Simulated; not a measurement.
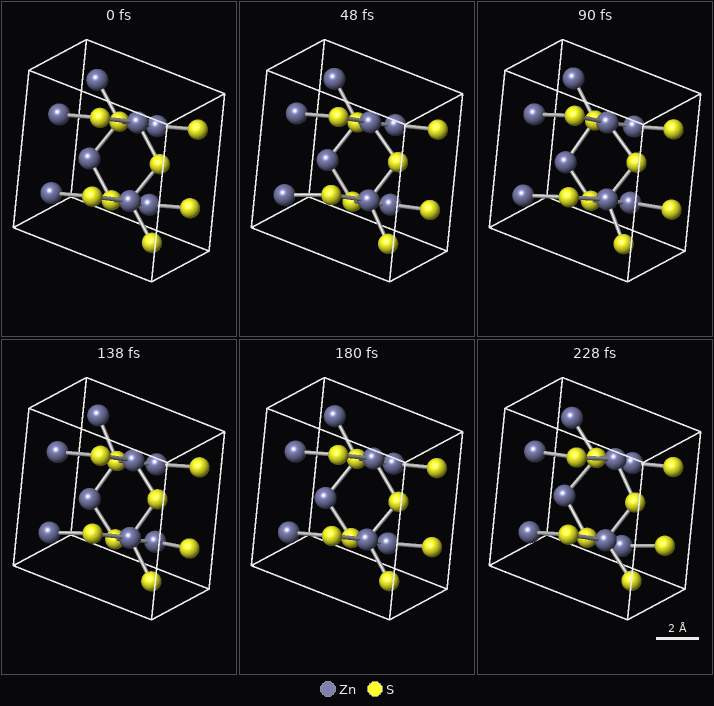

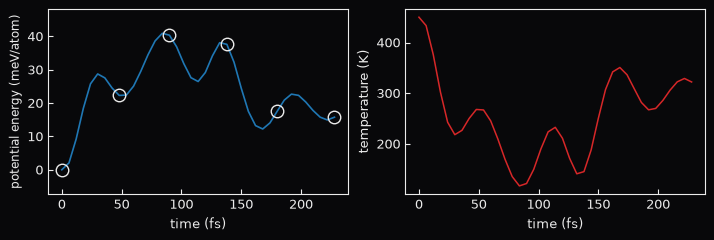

First-principles dynamics of a 16-atom cell of ZnS (set up in P6_3mc), 228 fs long. Frames and the history of the run. Style: ball-and-stick. Shown: the simulation cell, slightly off an axis. Bonds to atoms that aren't drawn are left out.

These are results of an electronic-structure code, DFT PBEsol, scalar-relativistic, plane waves, PAW, not measurements. Settings: plane-wave cutoff 420 eV; k-point mesh 2 × 2 × 2; Fermi-Dirac smearing 0.0388 eV; volume 1.01 times that of the reference cell; constant energy (NVE); velocities drawn for 450 K; time step 6 fs.

The input:
```yaml
crystal:
  lattice:
    - [-1.91183, -3.3113866955, 6.2547111156]
    - [-1.91183, -3.3113866955, -6.2547111156]
    - [7.6473200002, 0.0, 0.0]
  atoms:
    - { symbol: Zn, position: [0.1666666667, 0.1666666667, 0.8333333333] }
    - { symbol: Zn, position: [0.1666666667, 0.1666666667, 0.3333333333] }
    - { symbol: Zn, position: [0.6666666667, 0.6666666667, 0.8333333333] }
    - { symbol: Zn, position: [0.6666666667, 0.6666666667, 0.3333333333] }
    - { symbol: Zn, position: [0.5833333333, 0.0833333333, 0.1666666667] }
    - { symbol: Zn, position: [0.5833333333, 0.0833333333, 0.6666666667] }
    - { symbol: Zn, position: [0.0833333333, 0.5833333333, 0.1666666667] }
    - { symbol: Zn, position: [0.0833333333, 0.5833333333, 0.6666666667] }
    - { symbol: S, position: [0.3591666667, 0.9741666667, 0.8333333333] }
    - { symbol: S, position: [0.3591666667, 0.9741666667, 0.3333333333] }
    - { symbol: S, position: [0.8591666667, 0.4741666667, 0.8333333333] }
    - { symbol: S, position: [0.8591666667, 0.4741666667, 0.3333333333] }
    - { symbol: S, position: [0.7758333333, 0.8908333333, 0.1666666667] }
    - { symbol: S, position: [0.7758333333, 0.8908333333, 0.6666666667] }
    - { symbol: S, position: [0.2758333333, 0.3908333333, 0.1666666667] }
    - { symbol: S, position: [0.2758333333, 0.3908333333, 0.6666666667] }
basis:
  ecutwfc: 420
kpoints:
  mp_grid: { grid: [2, 2, 2], shift: [0.5, 0.5, 0.5] }
hamiltonian:
  xc: pbesol
scf:
  occupations: { method: fermi_dirac, width: 0.0388 }
  lower_state_search: "off"
  convergence: { dr2_threshold: 1.0e-07 }
output:
  forces: true
  stress: true
md:
  timestep: 6.0
  n_steps: 38
  ensemble: nve
  temperature: 450.0
  initial_velocities: maxwell_boltzmann
  seed: 39198
```

Command:
```bash
dft run input.yaml --threads 4 --pin off --max-ram 5120MiB --backend cpu --events-out ev --progress --plain --runs-dir out
```

Question: What do the frames and curves show?

Answer: Root-mean-square distances from the starting positions over the second half, with the common drift of all atoms taken out: Zn 0.14 Å, S 0.12 Å. That is small against the typical shortest distance between atoms in the first frame, about 2.3 Å: the atoms vibrate about their sites and the arrangement holds. The mean temperature in the second half is 268 K (standard deviation 65 K). The potential energy in the second half lies on average 22.4 meV per atom above the first frame. The mean pressure there is −1.8 GPa. The total energy stays between 0 and 0.66 meV per atom of its start. A straight-line fit has a slope that amounts to +0.029 meV per atom over 228 fs (under 0.1 % of the mean kinetic energy), and the ripple about it is 1.7 % of the kinetic energy's fluctuation. With a drift under 2 % and a ripple under 7 %, the integration is accurate. The time step of 6 fs is long for the fastest vibrations here (lightest element sulfur).

The PBEsol dynamics run behind this (16 atoms in its input) needed 90 s of wall time on 4 threads of Arm Neoverse V2. The host was shared with other jobs. The program was a development build.
